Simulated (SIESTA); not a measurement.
# A series of single points on La

System: La (Im-3m, 1 atom in the cell).
Method: Kohn-Sham DFT of a periodic cell, PBE, PseudoDojo 0.4 standard, converted to PSML, no spin polarisation (SIESTA 5.4.2).

The 7 runs differ only in the geometry, by an even scaling of the cell at fixed fractional positions. The structure derives from a Materials Project entry.

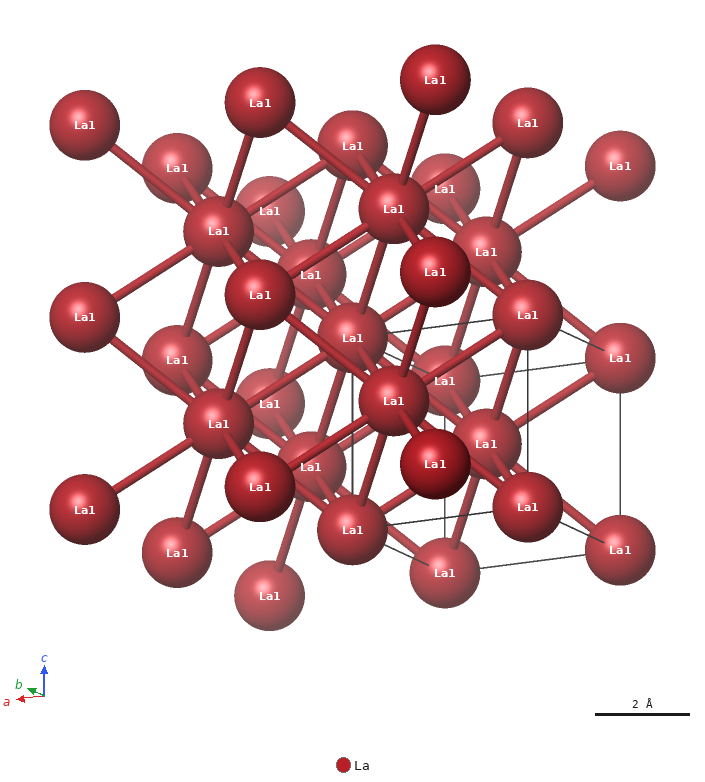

Figure 1. The structure of run 4 (ball-and-stick view of the cell 2 times as large as that of the calculation, set on its symmetry axes, repeated 2 × 2 × 2, seen at an oblique angle; atoms are numbered from 1 in the order of the input).

## Input of run 4
```
SystemName                      La
SystemLabel                     La
NumberOfSpecies                 1
NumberOfAtoms                   1
%block ChemicalSpeciesLabel
  1  57 La
%endblock ChemicalSpeciesLabel
%include structure.fdf

%block kgrid.MonkhorstPack
    9   0   0  0.0
    0   9   0  0.0
    0   0   9  0.0
%endblock kgrid.MonkhorstPack
XC.Functional                   GGA
XC.Authors                      PBE
PAO.BasisSize                   DZP
PAO.EnergyShift                 0.003 Ry
Mesh.Cutoff                     800 Ry
OccupationFunction              FD
ElectronicTemperature           0.05 eV
MaxSCFIterations                120
SCF.MustConverge                false
SCF.Mixer.Method                Pulay
SCF.Mixer.Weight                0.25
SCF.Mixer.History               8
SCF.DM.Tolerance                5.0e-05
SCF.H.Tolerance                 1.0e-03 eV
WriteForces                     true
Charge.Mulliken                 end
%block PAO.Basis
  La 5
  n=5 0 2
    4.181 0.000
  n=6 0 2
    9.500 0.000
  n=5 1 2
    4.927 0.000
  n=6 1 1
    9.500
  n=5 2 2
    8.496 0.000
%endblock PAO.Basis
```

## File structure.fdf of run 4
```
LatticeConstant                 1.0 Ang
%block LatticeVectors
    -2.1238310710     2.1238310710     2.1238310710
     2.1238310710    -2.1238310710     2.1238310710
     2.1238310710     2.1238310710    -2.1238310710
%endblock LatticeVectors
AtomicCoordinatesFormat         Fractional
%block AtomicCoordinatesAndAtomicSpecies
     0.0000000000     0.0000000000     0.0000000000  1  La
%endblock AtomicCoordinatesAndAtomicSpecies
```

Command:
```bash
siesta < La.fdf > La.out 2>&1
```

Lattice vectors (Å) and fractional positions of run 4:
```
  -2.123831    2.123831    2.123831
   2.123831   -2.123831    2.123831
   2.123831    2.123831   -2.123831
La  0.000000  0.000000  0.000000
```

Run 2 differs from it as follows:
```diff
-    -2.1238310710     2.1238310710     2.1238310710
-     2.1238310710    -2.1238310710     2.1238310710
-     2.1238310710     2.1238310710    -2.1238310710
+    -2.0951271325     2.0951271325     2.0951271325
+     2.0951271325    -2.0951271325     2.0951271325
+     2.0951271325     2.0951271325    -2.0951271325
```

## Results, with one run withheld

| run | volume per atom (Å³) | free energy per atom, from the lowest run given (meV) | pressure (GPa) |
| --- | --- | --- | --- |
| 1 | 36.020 | 38.96 | 3.51 |
| 2 | 36.787 | ? | ? |
| 3 | 37.553 | 13.14 | 1.91 |
| 4 | 38.320 | 5.70 | 1.24 |
| 5 | 39.086 | 1.30 | 0.61 |
| 6 | 39.852 | 0.00 | −0.05 |
| 7 | 40.619 | 1.53 | −0.55 |

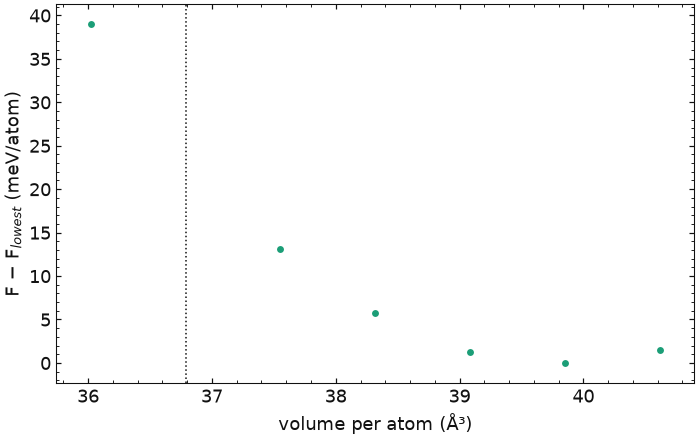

Figure 2. Free energy per atom of the runs given; the dotted line marks run 2.

Estimate the energy of run 2 from the others.

A cubic polynomial in V^(−2/3) (the Birch–Murnaghan form), fitted to the 6 runs given, misses them by at most 0.07 meV per atom. With x = V^(−2/3) − 0.08767 Å⁻², it reads F = 4.1825 + 4333.6 x + 1.1109e+06 x² − 8.4948e+06 x³ (meV per atom). At run 2 it gives 24.19 meV per atom, and the run itself gives 24.10. The slope of the fit gives a pressure −dF/dV of 2.68 GPa there, and the run prints 2.71 GPa. The fit has its minimum at 39.816 Å³ per atom, where V d²F/dV² gives 30.5 GPa: the bulk modulus at this level, since symmetry fixes the shape and the positions.

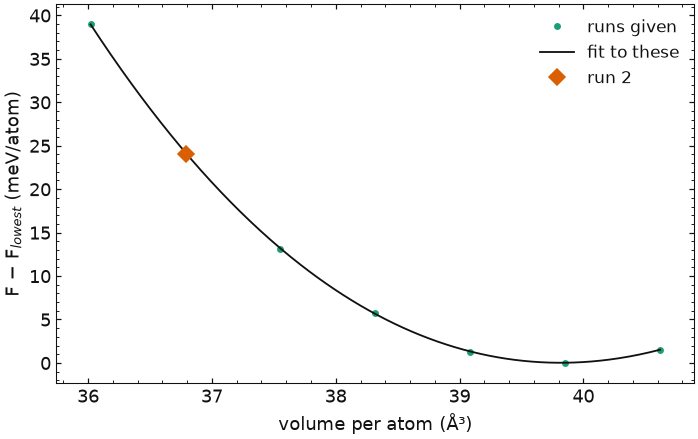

Figure 3. The fit and the withheld run.

## Some lines of the output (run 2)
```
[...]
outcell: Cell volume (Ang**3)        :     36.7867
stepf: Fermi-Dirac step function
siesta: Etot    =      -954.753911
siesta: FreeEng =      -954.776815
        iscf     Eharris(eV)        E_KS(eV)     FreeEng(eV)     dDmax    Ef(eV) dHmax(eV)
siesta: E_KS(eV) =             -954.7989
siesta: E_KS - E_eggbox =      -954.7989
siesta: Etot    =      -954.798882
siesta: FreeEng =      -954.821785
siesta:         Fermi =      -5.684630
siesta: Cell volume =         36.786726 Ang**3
    Orbital volume contribution        =           2.420324 eV
```

Notes: Points of doubt noted for this run: mulliken charges of long orbitals. With a small basis of atomic orbitals these values can differ much from converged plane-wave results.

Cost: 7 timed runs behind this (PBE single point) needed 33 to 39 s of wall time each (median 36 s), on one thread of Intel Xeon at 2.8 GHz (Skylake/Cascade Lake). The hosts were shared with other jobs.
